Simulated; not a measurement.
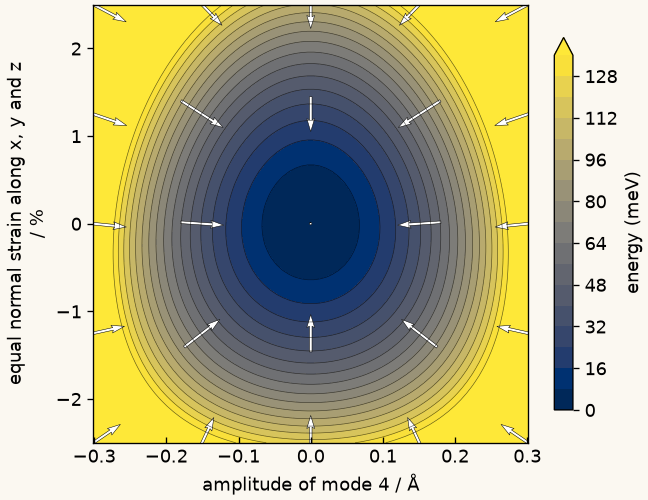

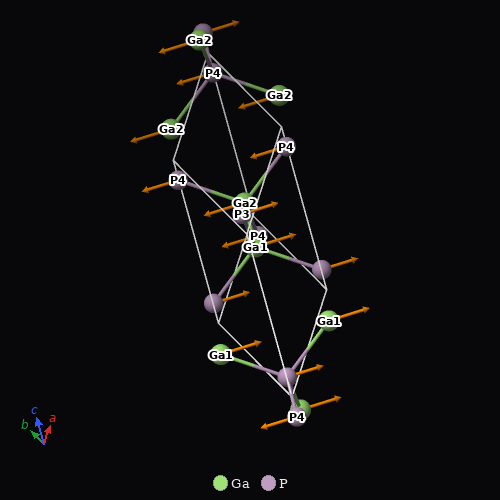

Energy landscape of GaP (R-3m, No. 166; 4 atoms in the cell). 
- The energy is mapped over a normal mode and a strain (zone-centre modes of the 4-atom cell of this scan) (x along [1 0 0], y along [1 2 0], z along [0 0 1] of the conventional cell).
- The first coordinate is: amplitude of mode 4 (69 cm⁻¹), largest displacement in the unstrained cell; the second: equal normal strain along x, y and z.
- Nothing is relaxed (the pattern is fixed in fractional coordinates).
- Grid: 5 × 5 points; 15 points were computed and 10 follow by symmetry.
- Points are written as (first, second).
- Energies are in meV per cell, from the lowest grid point.
- The band gap closes in part of the range.
- All numbers below come from an electronic-structure code, DFT PBEsol, scalar-relativistic, plane waves, PAW. Settings: cutoff 420 eV, k-mesh 9×9×9, gaussian smearing 0.05 eV, no spin polarisation.

In the figure: filled contours, arrows along the force (downhill), their lengths compressed, one colour for all values above the top of the scale. Between grid points the surface is interpolated. The second picture is the structure at the lowest point

**Summarise what can be read from the map.**

The lowest grid point is at (0.00 Å, 0.00 %). No other kind of well shows on this grid. The highest grid point, (−0.30 Å, 2.50 %), lies 310 meV above the lowest.

The values on the grid:

```
second ↓, first →  −0.30  −0.15  0.00  0.15  0.30
             2.50    310    153   103   153   310
             1.25    218     71    27    71   218
             0.00    173     39     0    39   173
            −1.25    182     63    30    63   182
            −2.50    253    150   124   150   253
```

Time for the 15 points that were run: 15 min on 1 thread of Arm Neoverse N1, with other jobs on the host.

PAW datasets: the set soft_1.
